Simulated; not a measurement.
# ZnSe: a failed or faulty run and its cure

System: ZnSe (F-43m, 2 atoms in the cell).
Method of the first run: DFT, PBE, plane waves, PAW.

The structure derives from an entry of the Crystallography Open Database. Text and figures count atoms from 1; the logs count them from 0 in places.

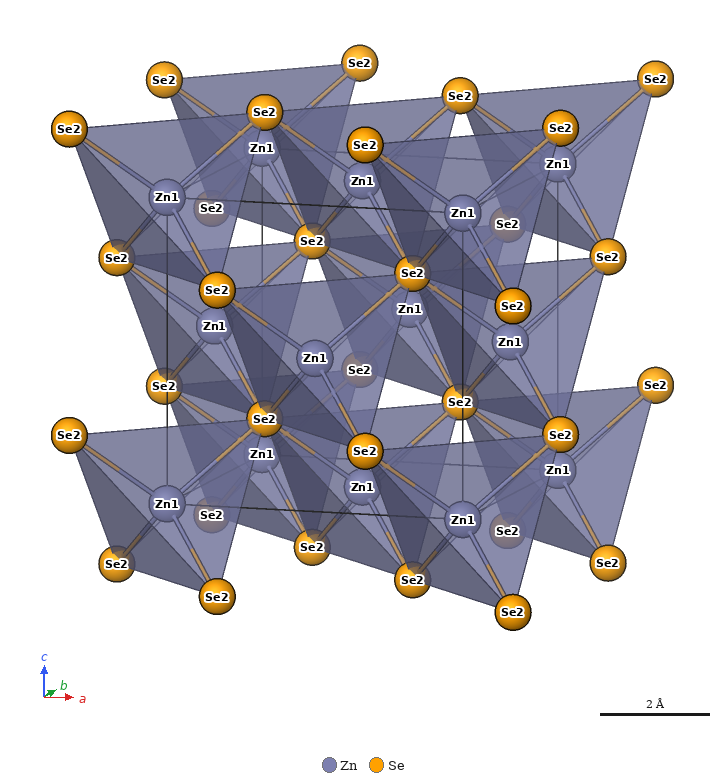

Fig. 1: The starting structure (polyhedral view of the cell 4 times as large as that of the calculation, set on its symmetry axes, seen slightly off an axis; polyhedra are completed across the faces of the cell; atoms are numbered from 1 in the order of the input).

### Input, the first run
```yaml
crystal:
  lattice:
    - [0.0, 2.865920144, 2.865920144]
    - [2.865920144, 0.0, 2.865920144]
    - [2.865920144, 2.865920144, 0.0]
  atoms:
    - { symbol: Zn, position: [0.0, 0.0, 0.0] }
    - { symbol: Se, position: [0.75, 0.75, 0.75] }
basis:
  ecutwfc: 420
kpoints:
  mp_grid: { grid: [8, 8, 8] }
hamiltonian:
  xc: pbe
scf:
  occupations: { method: fixed }
  mixing: { algorithm: broyden, beta: 1.5, ndim: 1, preconditioner: none }
  max_iter: 80
output:
  forces: true
  eigenvalues: true
  stress: true
relax:
  adjacent_minimum: "off"
  f_tol: 0.001
  max_steps: 60
  cell: { stress_tol: 0.01 }
```

Command:
```bash
dft run input.yaml --threads 1 --pin off --max-ram 3072MiB --backend cpu --events-out ev --progress --plain --runs-dir out
```

Hardware: 1 thread of Arm Neoverse V1, 24 GiB of memory available, shared host.

### Output (the first run)
```
Error: invalid value for `scf.mixing.beta`: must be finite and in (0, 1]; got 1.5
```

> Diagnose this run and give a change of the input that cures it.

A setting was made wrong on purpose: mixing far too strong (`scf.mixing`). Undamped mixing lets the charge slosh. The program refused the input: “invalid value for `scf.mixing.beta`: must be finite and in (0, 1]; got 1.5”

A run of the same system that converges differs from this input as follows (lines with − go, lines with + come):
```diff
-  mixing: { algorithm: broyden, beta: 1.5, ndim: 1, preconditioner: none }
-  max_iter: 80
```

### Output, shortened to warnings, some set-up lines, iterations and results (the second run)
```
Basis set: ecut = 420 eV, 941 PW (Γ), exchange–correlation on 60×60×60 points (8 copies of the dense FFT grid, shifted against one another)
Symmetry: 24 space group operations
k-points: 29 of 512 (time reversal used)
Initial density: superposition of atomic densities (neutral atoms: chi_scale 0, normalization atom), corrected by the library's trained network
[...]
SCF iter   1: F=—  HF=-8789.536572 eV  |F-HF|=—  |Δ(HF+E_count)|=         —  Δρ=7.96e-4  dr2=4.98e-4  ethr=1.77e-3  ⟨swp⟩=5.0  Hψ=2373  notcnv=0  defer=51
SCF iter   2: F=—  HF=-8789.536332 eV  |F-HF|=—  |Δ(HF+E_count)|=   2.40e-4  Δρ=3.98e-4  dr2=3.88e-5  ethr=1.78e-6  ⟨swp⟩=2.1  Hψ=1000  notcnv=0  defer=53
SCF iter   3: F=—  HF=-8789.536352 eV  |F-HF|=—  |Δ(HF+E_count)|=   1.98e-5  Δρ=1.83e-4  dr2=1.05e-5  ethr=1.39e-7  ⟨swp⟩=2.0  Hψ=765  notcnv=0  defer=34
SCF iter   4: F=—  HF=-8789.536355 eV  |F-HF|=—  |Δ(HF+E_count)|=   2.79e-6  Δρ=7.77e-5  dr2=1.27e-6  ethr=3.75e-8  ⟨swp⟩=2.0  Hψ=754  notcnv=0  defer=37
SCF iter   5: F=-8789.536360 eV  HF=-8789.536360 eV  |F-HF|=8.09e-8  |Δ(HF+E_count)|=   5.05e-6  Δρ=8.22e-6  dr2=2.50e-8  ethr=4.54e-9  ⟨swp⟩=2.0  Hψ=784  notcnv=0  defer=52
[... 12 lines ...]
SCF iter   4: F=—  HF=-8789.536356 eV  |F-HF|=—  |Δ(HF+E_count)|=  4.55e-11  Δρ=1.27e-7  dr2=1.23e-11  ethr=1.22e-13 (applied; sched 1.00e-12)  ⟨swp⟩=2.0  Hψ=928  notcnv=0  …
SCF iter   5: F=—  HF=-8789.536356 eV  |F-HF|=—  |Δ(HF+E_count)|=  1.82e-12  Δρ=3.94e-8  dr2=9.30e-13  ethr=4.38e-14 (applied; sched 1.00e-12)  ⟨swp⟩=3.0  Hψ=928  notcnv=0  …
SCF iter   6: F=-8789.536356 eV  HF=-8789.536356 eV  |F-HF|=1.82e-12  |Δ(HF+E_count)|=    0.00e0  Δρ=1.20e-8  dr2=7.27e-14  ethr=1.00e-12  ⟨swp⟩=6.4  Hψ=2352  notcnv=0
SCF 3 converged in 6 iterations: F = -8789.536356 eV  dr2 = 7.27e-14
relax step   3: F+E_penalty+E_count = -8789.53635616 eV  Δ(F+E_penalty+E_count) = -3.565e-10 eV  max|allowed force component| = 2.660e-17 eV/Å  Δτ_max = 0.0000 Å  P = +0.007 …
basis re-selected at this cell: Δ(F+E_penalty+E_count) = -3.565e-10 eV, ΔP = +0.000 GPa vs the last step (what re-selecting the basis moved, of the pressure what is left beyond the Pulay correction that the steps carried, after the strain that the cell walked since its last selection, with what the …
SCF converged after 6 iterations
Free energy (F): -8789.536356 eV
Harris-Foulkes:  -8789.536356 eV  (|F-HF|=1.82e-12)
Internal energy: -8789.536356 eV  (E = F + TS)
E sigma→0 (E₀):  -8789.536356 eV
Fermi energy:    6.318053 eV
--- Per-component energies (eV) ---
  E_band       = -391.722836
  E_kinetic    = 249.337906
  E_local      = -4442.154202  (includes V_loc(G=0)·N_el)
  E_nonlocal   = 18.691654
  E_hartree    = 2055.475692
  E_xc         = -241.029291
  E_vxc        = -149.655235  (∫ρ·V_xc dr)
  E_paw        = -3739.770274  (= ΣΔE_a)
  E_vpaw       = -178.893412  (= ΣTr[D̂ρ^β])
  E_aug_tail   = -0.000934  (compensation charges beyond the density's cutoff)
  E_ewald      = -2690.086907
  E_smearing   = -0.000000  (= −TS)
  E_closure    = 0.000000  (closes the sum)
  Σ components = -8789.536356   (vs F -8789.536356, Δ=0.00e0)
--- Forces (eV/Å), atoms counted from 1 ---
  atom   1  Zn    -0.00000000    -0.00000000     0.00000000
  atom   2  Se     0.00000000    -0.00000000    -0.00000000
  max |Σ_I F_I| component: 3.01e-17 eV/Å
--- Stress (GPa, compression-positive) ---
        0.007296      -0.000000      -0.000000
       -0.000000       0.007296       0.000000
       -0.000000       0.000000       0.007296
  P = ⅓ Tr σ = 0.0073 GPa (0.073 kbar)
--- Relaxed structure (2 steps of the walk, 2 accepted, 1 SCFs on fresh bases) ---
  F+E_penalty+E_count = -8789.53635616 eV   max|allowed force component| = 2.660e-17 eV/Å   (the final SCF, on the basis selected at the relaxed cell)
  cell:  # Å, volume = 47.0974 Å³
    - [-1.019074406579118e-33, 2.8663043622857547, 2.8663043622857547]
    - [2.8663043622857547, 2.0381488131582364e-33, 2.8663043622857547]
    - [2.8663043622857547, 2.8663043622857547, 1.8343339318424127e-33]
  atoms:
    - { symbol: Zn, position: [6.972114423652124e-34, -7.028115342717603e-34, -7.308119938044998e-34] }
    - { symbol: Se, position: [0.7499999999999999, 0.7499999999999999, 0.7499999999999999] }
```

### The two runs side by side

```tsv
quantity	the first run	the second run
outcome	refused	converged
free energy per atom (eV)	–	−4394.7682
gap on the mesh (eV)	–	1.15
pressure (GPa)	–	0.01
volume per atom (Å³)	–	23.55
largest force (eV/Å)	–	0.000
SCF iterations	–	16
irreducible k-points	–	29
```
